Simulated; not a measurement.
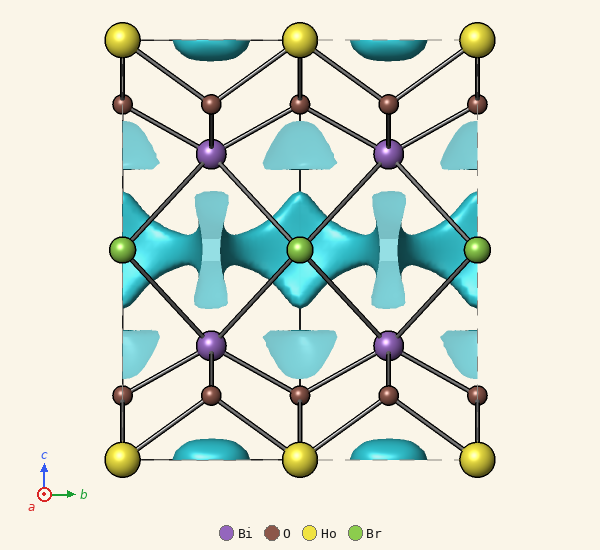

Crystal voids of HoBi₂BrO₄ (P4/mmm): the teal surface encloses the regions where the procrystal electron density, the sum of the densities of spherically averaged neutral Hartree-Fock atoms, is below 0.01 e/bohr³ (2×2×1 cells, view along the a axis). No self-consistent density enters. Pale faces close the region where the drawn box cuts it. From Rb on the atoms have core potentials, so only their outer electrons count. The usual level for crystal voids is 0.002 e/bohr³; this crystal has almost no region below it, so a higher level is used, which marks the interstitial space of lowest density.

The cell is taken from the input geometry of an electronic-structure calculation (not necessarily at equilibrium).

```
CELL_PARAMETERS angstrom
3.86710 0.00000 0.00000
0.00000 3.86710 0.00000
0.00000 0.00000 9.14600
ATOMIC_POSITIONS crystal
Bi 0.50000 0.50000 0.72840
Bi 0.50000 0.50000 0.27160
O 0.50000 0.00000 0.84700
O 0.00000 0.50000 0.84700
O 0.50000 0.00000 0.15300
O 0.00000 0.50000 0.15300
Ho 0.00000 0.00000 0.00000
Br 0.00000 0.00000 0.50000
```

**What share of the cell is void by this measure?**

The voids take about 8.3 % of the cell (11 Å³ of 136.8 Å³) and are bounded by about 49 Å² of surface per cell.

**What shape does the empty space take in three dimensions?**

Where they connect, they form a two-dimensional network in layers parallel to (001).

**How low does the density fall, and where?**

To about 0.007 e/bohr³ near 0.00, 0.00, 0.27 (fractional), 2.1 Å from the nearest nucleus.

**At what density do the voids first join through the crystal?**

At about 0.0078 e/bohr³, as a two-dimensional network in layers parallel to (001).

The calculation behind this (8 atoms in its input) took 44 s (wall time) on 2 threads (processor not recorded). The program was a development build.
